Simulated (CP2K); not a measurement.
# Energy of CdCl2 along an even scaling of the cell

System: CdCl2 (3 atoms in the cell).
Method: Kohn-Sham DFT of a periodic cell, PBE, GTH-PBE with UZH-TZVP basis, no spin polarisation (CP2K 2026.2).

The 6 runs differ only in the geometry, by an even scaling of the cell at fixed fractional positions. The structure derives from an entry of the Crystallography Open Database.

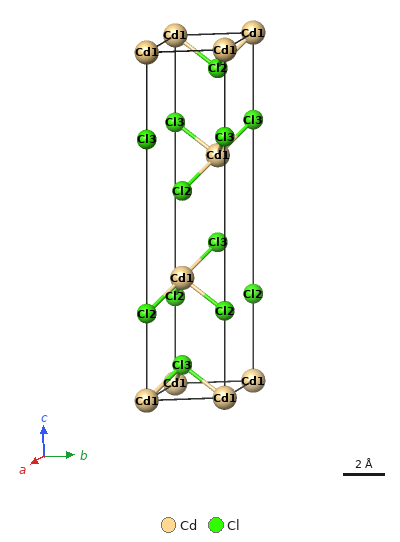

Figure 1. The structure of run 4 (ball-and-stick view of the cell 3 times as large as that of the calculation, set on its symmetry axes, seen slightly off an axis; atoms are numbered from 1 in the order of the input).

**Input of run 4**
```
&GLOBAL
  PROJECT cdcl2_eos
  RUN_TYPE ENERGY_FORCE
  PRINT_LEVEL LOW
&END GLOBAL
&FORCE_EVAL
  METHOD QS
  STRESS_TENSOR ANALYTICAL
  &DFT
    BASIS_SET_FILE_NAME BASIS_MOLOPT_UZH
    POTENTIAL_FILE_NAME POTENTIAL_UZH
    WFN_RESTART_FILE_NAME previous-RESTART.kp
    &MGRID
      CUTOFF 450
      REL_CUTOFF 60
      NGRIDS 5
    &END MGRID
    &QS
      METHOD GPW
      EPS_DEFAULT 1.0E-10
    &END QS
    &KPOINTS
      SCHEME MONKHORST-PACK 8 8 8
      GAMMA_CENTERED T
      SYMMETRY T
      SYMMETRY_BACKEND SPGLIB
    &END KPOINTS
    &SCF
      SCF_GUESS RESTART
      EPS_SCF 1.0E-6
      MAX_SCF 100
      ADDED_MOS 12
      CHOLESKY OFF
      EPS_EIGVAL 1.0E-7
      &DIAGONALIZATION ON
        ALGORITHM STANDARD
      &END DIAGONALIZATION
      &MIXING ON
        METHOD BROYDEN_MIXING
        ALPHA 0.4
        BETA 1.5
        NBUFFER 8
      &END MIXING
      &SMEAR ON
        METHOD FERMI_DIRAC
        ELECTRONIC_TEMPERATURE 580.23
      &END SMEAR
    &END SCF
    &XC
      &XC_FUNCTIONAL
        &GGA_X_PBE
        &END GGA_X_PBE
        &GGA_C_PBE
        &END GGA_C_PBE
      &END XC_FUNCTIONAL
    &END XC
    &PRINT
      &KPOINTS ON
      &END KPOINTS
      &MULLIKEN ON
      &END MULLIKEN
      &MO ON
        ENERGIES T
        OCCUPATION_NUMBERS T
        &EACH
          QS_SCF 0
        &END EACH
        ADD_LAST NUMERIC
      &END MO
    &END PRINT
  &END DFT
  &SUBSYS
    &CELL
      A 6.2712864099 0.0000000000 0.0000000000
      B 5.0738063905 3.6858543035 0.0000000000
      C 5.0738063905 1.6484053016 3.2967077378
      PERIODIC XYZ
    &END CELL
    &COORD
      Cd  0.0000000000 0.0000000000 0.0000000000
      Cl  12.3141743932 4.0006947038 2.4725308033
      Cl  4.1047247977 1.3335649013 0.8241769344
    &END COORD
    &KIND Cd
      BASIS_SET TZVP-MOLOPT-PBE-GTH-q12
      POTENTIAL GTH-PBE-q12
    &END KIND
    &KIND Cl
      BASIS_SET TZVP-MOLOPT-PBE-GTH-q7
      POTENTIAL GTH-PBE-q7
    &END KIND
    &PRINT
      &ATOMIC_COORDINATES ON
      &END ATOMIC_COORDINATES
      &CELL ON
      &END CELL
    &END PRINT
  &END SUBSYS
  &PRINT
    &FORCES ON
    &END FORCES
    &STRESS_TENSOR ON
    &END STRESS_TENSOR
  &END PRINT
&END FORCE_EVAL
```

Command:
```bash
OMP_NUM_THREADS=1 cp2k.psmp -i cdcl2_eos.inp -o cdcl2_eos.out
```

Run 2 differs from it as follows:
```diff
-      A 6.2712864099 0.0000000000 0.0000000000
-      B 5.0738063905 3.6858543035 0.0000000000
-      C 5.0738063905 1.6484053016 3.2967077378
+      A 6.1458268799 0.0000000000 0.0000000000
+      B 4.9723029152 3.6121173509 0.0000000000
+      C 4.9723029152 1.6154283108 3.2307558140
-      Cl  12.3141743932 4.0006947038 2.4725308033
-      Cl  4.1047247977 1.3335649013 0.8241769344
+      Cl  12.0678245327 3.9206592463 2.4230668605
+      Cl  4.0226081776 1.3068864154 0.8076889535
```

**Results, with one run withheld**

| run | volume per atom (Å³) | free energy per atom, from the lowest run given (meV) | pressure (GPa) | gap on the mesh (eV) |
| --- | --- | --- | --- | --- |
| 1 | 23.409 | 36.98 | 5.56 | 3.64 |
| 2 | 23.907 | ? | ? | ? |
| 3 | 24.405 | 11.19 | 2.83 | 3.48 |
| 4 | 25.401 | 0.59 | 0.66 | 3.33 |
| 5 | 25.899 | 0.00 | −0.26 | 3.26 |
| 6 | 26.397 | 2.11 | −1.08 | 3.19 |

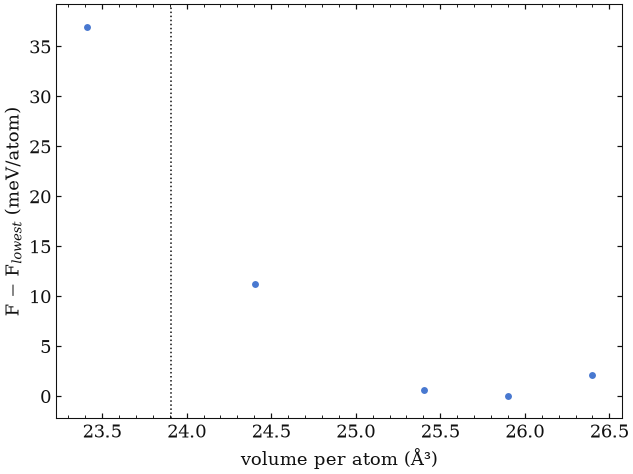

Figure 2. Free energy per atom of the runs given; the dotted line marks run 2.

What should run 2 give?

A cubic polynomial in V^(−2/3) (the Birch–Murnaghan form), fitted to the 5 runs given, misses them by under 0.01 meV per atom. With x = V^(−2/3) − 0.11676 Å⁻², it reads F = 2.6771 + 2690.7 x + 6.5169e+05 x² + 2.2372e+06 x³ (meV per atom). At run 2 it gives 21.96 meV per atom, and the run itself gives 21.97. The slope of the fit gives a pressure −dF/dV of 4.12 GPa there, and the run prints 4.12 GPa. The fit has its minimum at 25.752 Å³ per atom, where V d²F/dV² gives 46.4 GPa. Cell shape and fractional positions are held, so this is the stiffness under even scaling; the relaxed bulk modulus wasn't computed and can be far lower in a crystal of layers, chains or molecules like this one. The gap on the mesh goes, without turning, from 3.64 eV in run 1 to 3.19 eV in run 6; run 2 has 3.56 eV. These are gaps of this functional on this mesh, which can miss the band edges; they aren't the measured gap.

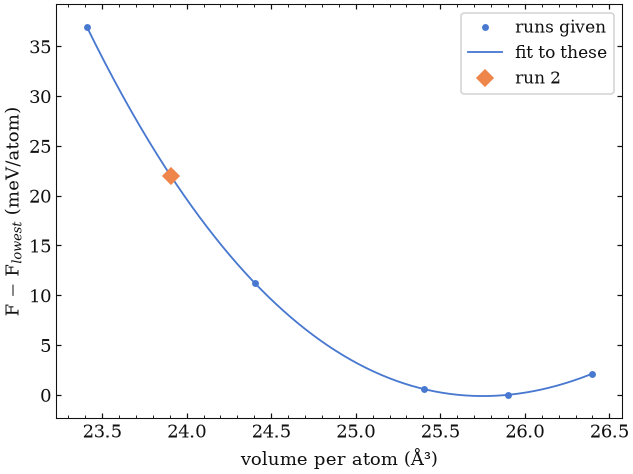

Figure 3. The fit and the withheld run.

**Some lines of the output (run 2)**
```
[...]
 MO| Band gap:            0.172233 a.u.          4.686696 eV
 MO| Band gap:            0.177672 a.u.          4.834710 eV
 MO| Band gap:            0.186312 a.u.          5.069810 eV
 MO| Band gap:            0.174600 a.u.          4.751097 eV
 MO| Band gap:            0.170704 a.u.          4.645082 eV
 MO| Band gap:            0.179987 a.u.          4.897706 eV
 MO| Band gap:            0.190621 a.u.          5.187065 eV
 MO| Band gap:            0.183842 a.u.          5.002597 eV
 MO| Band gap:            0.176485 a.u.          4.802391 eV
 MO| Band gap:            0.190499 a.u.          5.183750 eV
 MO| Band gap:            0.189994 a.u.          5.170012 eV
 MO| Band gap:            0.182998 a.u.          4.979633 eV
 MO| Band gap:            0.189246 a.u.          5.149634 eV
 MO| Band gap:            0.197586 a.u.          5.376589 eV
```

Timing: 6 timed runs behind this (PBE single point; inputs of 3 atoms) needed 64 to 88 s of wall time each (median 72 s), on one thread of Intel Xeon Platinum 8259CL (Skylake/Cascade Lake). The hosts were shared with other jobs, which can slow a run.
